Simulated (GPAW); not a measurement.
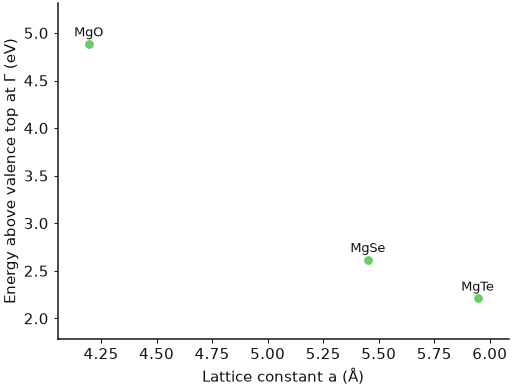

Lowest conduction level at Γ, counted from the valence-band top at Γ, for three rocksalt crystals against the lattice constant, each in its database cell. All by GPAW with PBE, without spin-orbit coupling, no moments; potentials: GPAW PAW data sets (gpaw-data 1.2.1).

Q: How does the value at Γ change from O to Te?

A: MgO 4.89, MgSe 2.62 and MgTe 2.21 eV: it falls at each step to the heavier element.

```csv
compound,a (Å),k mesh,Γ (eV),smallest gap found (eV)
MgO,4.194,9×9×9,4.89,4.89
MgSe,5.451,8×8×8,2.62,1.82
MgTe,5.945,8×8×8,2.21,0.45
```

LDA, GGA and most meta-GGA functionals understate gaps. Spin-orbit coupling is left out, which matters for Te and Se. MgO: the cell is a database's computed one. The usual form of MgTe is wurtzite or NiAs-type. The cells aren't all at rest for this functional, so they lie at different pressures. In MgSe and MgTe the smallest gap lies off the points plotted.

Run times: 3 timed runs behind this (PBE single point; inputs of 2 atoms) took 4.6 to 41 s of wall time each, on one thread of various AMD EPYC, Arm Neoverse and Intel Xeon processors. The hosts were shared with other jobs, which can slow a run.
